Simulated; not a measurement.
```
CELL_PARAMETERS angstrom
3.86129 0.00000 0.00000
0.00000 3.86129 0.00000
0.00000 0.00000 3.86129
ATOMIC_POSITIONS crystal
Ca 0.00000 0.00000 0.00000
Ca 0.50000 0.50000 0.50000
```

Space group Im-3m; computed pressure about 10 GPa in this cell.

The calculation used Kohn-Sham DFT of a periodic cell, PBEsol, built-in PAW.

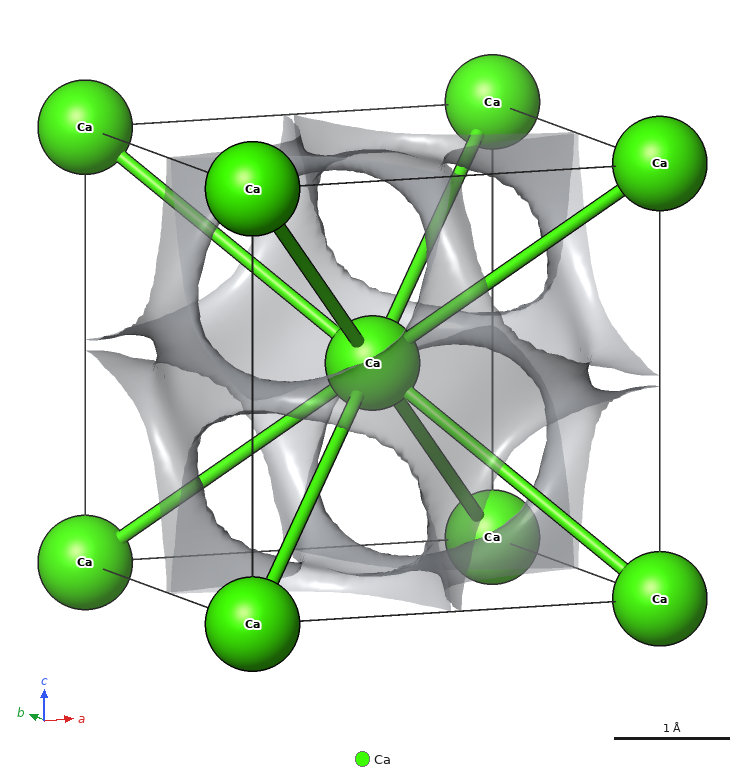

Ca. Isosurface of the electron localisation function at 0.55 (grey), seen slightly off an axis. Only the valence region is drawn (cores and ρ < 0.01 e/Å³ removed). Sticks mark near contacts.

In a PAW calculation such maps are meaningful between the atoms, not at the nuclei.

> What do the ELF domains correspond to?

The ELF exceeds this value in one network that runs through the whole crystal, counted in one cell of 2 atoms. Regions shared between cells count once. There are no localised bonds or lone pairs at this value. Along the contacts the grid gives the following. Ca–Ca (3.34 Å): the ELF is about 0.10 at the midpoint (no shared electron pair shows on this line).

The PBEsol cell relaxation behind this needed 2.3 s of wall time on 2 threads of Arm Neoverse V2, with a peak memory of 0.28 GiB. Command: `dft run input.yaml --threads 2 --pin off --max-ram 5632MiB --backend cpu --events-out ev --progress --plain --runs-dir out`. The host was shared, and the program was a development build.
